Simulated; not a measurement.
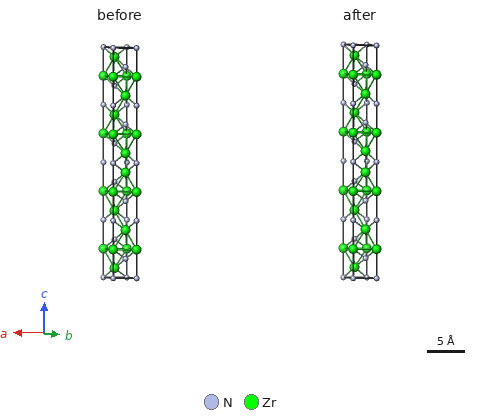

The structure of an interface cell of composition ZrN before (left) and after (right) a relaxation, at one scale.

The picture is a ball-and-stick view of the cell of the calculation, seen from a free direction.

Case: symmetric tilt boundary Sigma 3 (1 1 1), mirror on a plane, shift [0, 0].

The calculation used DFT PBE, scalar-relativistic, plane waves, PAW. Set-up: plane-wave cutoff 420 eV; k-point mesh 12 × 12 × 1; occupations gaussian; smearing width 0.1 eV; no spin polarisation; cell relaxed at fixed a, b, alpha, beta, gamma; force threshold 0.02 eV/Å; at most 60 steps.

What changed between the two?

The largest moves relative to the cell, 0.11 Å, are those of Zr atoms. Largest moves by element: Zr 0.11 Å, N 0.06 Å. The volume changes by +1.1 %, with a = b unchanged at 3.249 Å, c 31.833 → 32.184 Å (+1.1 %). Among the contacts that change: Zr–Zr 2.653 → 2.908 Å, N–Zr 2.297 → 2.373 Å, Zr–Zr 3.249 → 3.200 Å, Zr–Zr 3.249 → 3.280 Å. Among the angles between lasting bonds that change: Zr–N–Zr 70.5° → 75.6°, Zr–N–Zr 90.0° → 86.4°. Over 4 accepted moves (5 points after the start) the energy falls by 0.681 eV per cell of the calculation. The largest force component goes from 3 to 0.0071 eV/Å. Pressure: 2.36 GPa at the start and −0.90 GPa at the end. The SCF was repeated once at an unchanged geometry on a basis and grid sized afresh for the cell, which shifted the energy by 8.3 meV per cell of the calculation at most. The run took 3.3 min on 2 threads of Arm Neoverse V1, on a shared host, peak memory 1.1 GiB.
